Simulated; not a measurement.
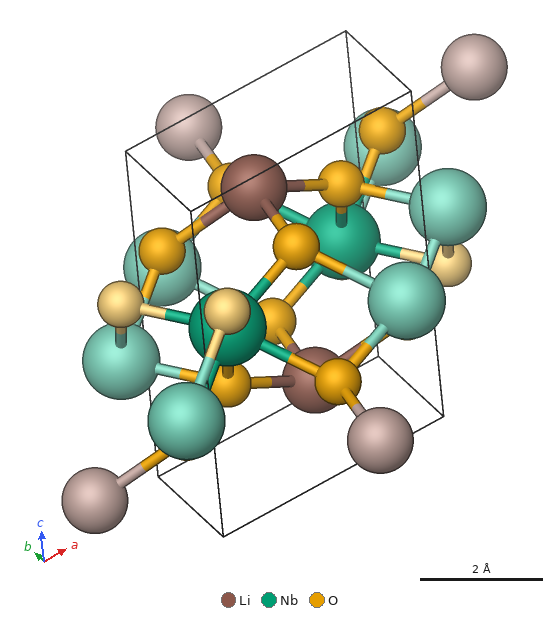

Crystal structure, ball-and-stick style, seen slightly off an axis. Atoms at the boundary of the cell (the run's own, in a reduced setting) (the box) are drawn once for each face, edge or corner they touch. Bonded neighbours in the next cells are drawn too, in fainter colours.

```
CELL_PARAMETERS angstrom
-2.57917 4.46726 0.00000
-5.15834 0.00000 0.00000
-2.57917 1.48908 4.73607
ATOMIC_POSITIONS crystal
Li 0.62100 0.62100 0.13700
Li 0.37900 0.37900 0.86300
Nb 0.85430 0.85430 0.43710
Nb 0.14570 0.14570 0.56290
O 0.77500 0.45400 0.71400
O 0.05700 0.77500 0.71400
O 0.45400 0.05700 0.71400
O 0.22500 0.54600 0.28600
O 0.94300 0.22500 0.28600
O 0.54600 0.94300 0.28600
```

Level of theory and settings: unnamed code, DFT, PAW plane waves, r2SCAN, an energy cutoff of 500 eV, k-points about 0.25 Å⁻¹ apart, Fermi-Dirac smearing of 0.1 eV, no spin polarisation.

What net charge does each kind of atom have (Bader)?

Answer. Li +0.92 e; Nb +2.84 e; O -1.25 e.

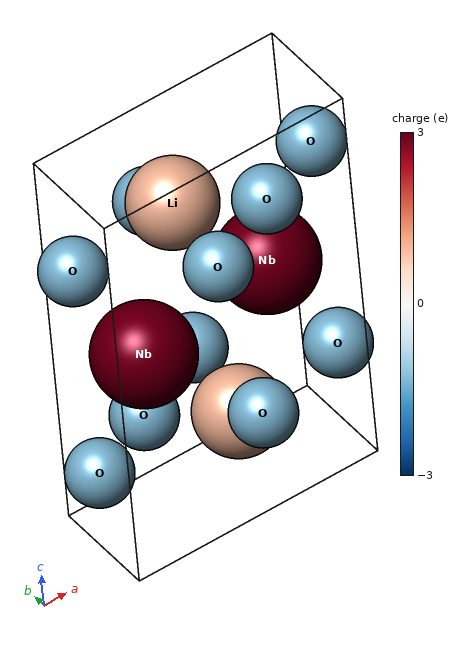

The atoms coloured by those charges.

The picture shows a structure as deposited in the Crystallography Open Database, scaled to 96.9 % of the listed volume; the geometry isn't optimised. It was run through an electronic-structure code as a DFT input.

At this level of theory the cell isn't at rest (compressed, at 9 GPa and force components up to 1.2 eV/Å), so its distances can differ from those at equilibrium, the more so the softer the solid.

Timing: the run behind this (10 atoms in its input) took 2.1 min of wall time on one thread (processor not recorded). The program was a development build.
